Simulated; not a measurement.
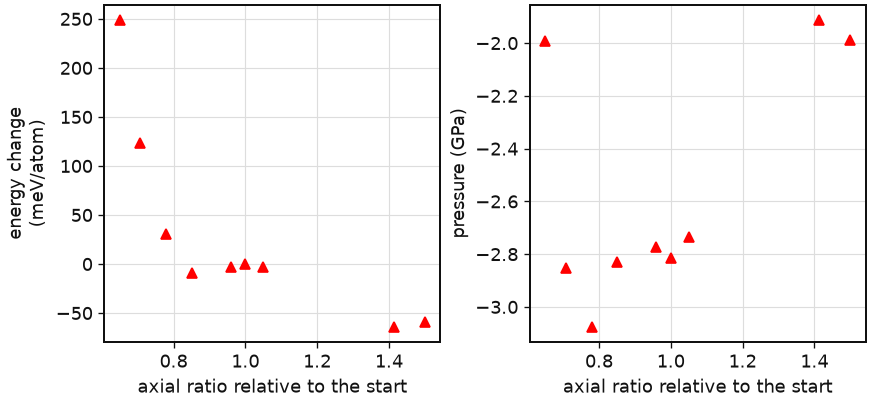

The picture above shows the energy change and pressure against relative axial ratio for Ti, space group Im-3m (No. 229).

Structure:
```xyz
1
Lattice="-1.6410 1.6410 1.6410 1.6410 -1.6410 1.6410 1.6410 1.6410 -1.6410" Properties=species:S:1:pos:R:3 pbc="T T T"
Ti    0.0000    0.0000    0.0000
```

Calculation: deformation of a crystal at fixed volume, lengths along the axis scaled against those across it, fractional coordinates fixed, by plane-wave density functional theory with PAW datasets, free energies less that of the undisturbed cell, pressure positive in compression; scalar-relativistic. Level: r2SCAN, no spin polarisation.

- wave cutoff: 500 eV
- k mesh: 22×22×22
- occupations: Gaussian
- smearing width: 0.15 eV
- k shift: (0, 0, 0) (mesh steps)
- start: as given
- path: tetragonal
- axis direction: (0, 0, 1) (Cartesian unit vector)

The points at relative axial ratio 0.920, 1.100, 1.200 and 1.300 are left out of the plot. What values does the calculation give there?

```tsv
axial ratio relative to the start	energy change (meV/atom)	pressure (GPa)
0.920	-10	-2.748
1.100	-12	-2.539
1.200	-36	-2.209
1.300	-55	-2.010
```

Note: reference crystal is not relaxed.

Run times: 13 of the runs behind this (r2SCAN single point) took 7.7 to 15 s of wall time each (median 14 s), on one thread of AMD EPYC 7R43 (Zen 3). Launch command: `dft run input.yaml --threads 1 --pin off --max-ram 2560MiB --backend cpu --events-out ev --progress --plain --runs-dir out`. The hosts were shared with other jobs. The program was a development build.
